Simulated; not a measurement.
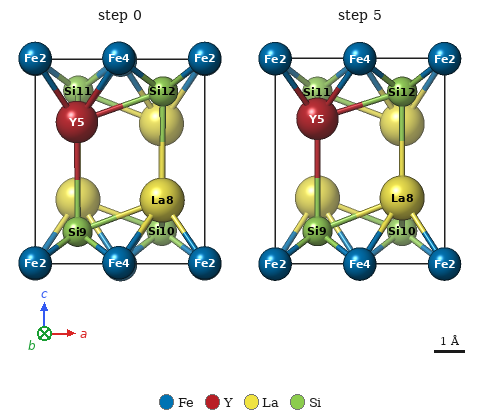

The structure of crystalline La₃YFe₄Si₄ (set up in P1) before (left) and after (right) a relaxation, at one scale.

The picture is a ball-and-stick view of the cell of the calculation, seen along the b axis.

The calculation used DFT PBEsol, scalar-relativistic, plane waves, PAW.

Input file:
```yaml
crystal:
  lattice:
    - [4.0314784278, -4.0314784278, 0.0]
    - [4.0314784278, 4.0314784278, 0.0]
    - [0.0, 0.0, 6.8755842046]
  atoms:
    - { symbol: Fe, position: [0.5021825952, 0.5041507883, -0.004742591] }
    - { symbol: Fe, position: [-0.0007668146, 0.0051784526, 0.0032495977] }
    - { symbol: Fe, position: [0.0003097694, 0.4978534316, -0.0006088143] }
    - { symbol: Fe, position: [0.4931840104, 0.001306332, 0.0040800359] }
    - { symbol: "Y", position: [0.2458441656, 0.2512708641, 0.6924549981] }
    - { symbol: La, position: [0.744097786, 0.7518651523, 0.684561543] }
    - { symbol: La, position: [0.2519045616, 0.7513115134, 0.3134227471] }
    - { symbol: La, position: [0.7486590306, 0.2535603246, 0.3104259229] }
    - { symbol: Si, position: [0.2494663061, 0.2548403784, 0.1558927919] }
    - { symbol: Si, position: [0.7461957516, 0.7470021291, 0.1603387882] }
    - { symbol: Si, position: [0.2535474118, 0.7493279052, 0.8458605562] }
    - { symbol: Si, position: [0.753664467, 0.2525388676, 0.8420904506] }
basis:
  ecutwfc: 420
kpoints:
  mp_grid: { grid: [4, 4, 4] }
hamiltonian:
  xc: pbesol
scf:
  occupations: { method: gaussian, width: 0.05 }
output:
  forces: true
  stress: true
  eigenvalues: true
  write_density: true
  write_potential: true
  elf: true
  volumetric_format: npy
relax:
  adjacent_minimum: "off"
  f_tol: 0.03
  max_steps: 45
  cell: { stress_tol: 0.2 }
```

Run as
```bash
dft run input.yaml --threads 8 --pin off --max-ram 14336MiB --backend cpu --events-out ev --progress --plain --runs-dir out
```

What changed between the two?

The atom that moves furthest relative to the cell is Y5 (0.089 Å along [1 0 3]). By element the largest moves are Y 0.089 Å, Si 0.069 Å, La 0.066 Å, Fe 0.055 Å. The drawn cell changes as follows: a = b 5.701 → 5.696 Å (−0.1 %), c 6.876 → 6.906 Å (+0.4 %); the volume changes by +0.3 %. Some distances before and after: La7–Si11 3.215 → 3.335 Å, La8–Si12 3.220 → 3.335 Å, Fe4–La7 2.906 → 3.000 Å, La7–Si11 (another image) 3.661 → 3.571 Å. After 4 accepted moves (5 points after the start) the energy has fallen by 12.7 meV per atom. Largest force component: 0.65 eV/Å at the start, 0.0026 eV/Å at the end. The pressure goes from 1.28 to −0.02 GPa. The SCF was repeated once at an unchanged geometry on a basis and grid sized afresh for the cell, which shifted the energy by less than 0.05 meV per atom at most. The run took 22 s on 8 threads of AMD EPYC 9R45 96-Core Processor (Zen 5), with other jobs on the host, peak memory 1.4 GiB.

Limits of the set-up: an element that often carries a moment was run without spin polarisation.
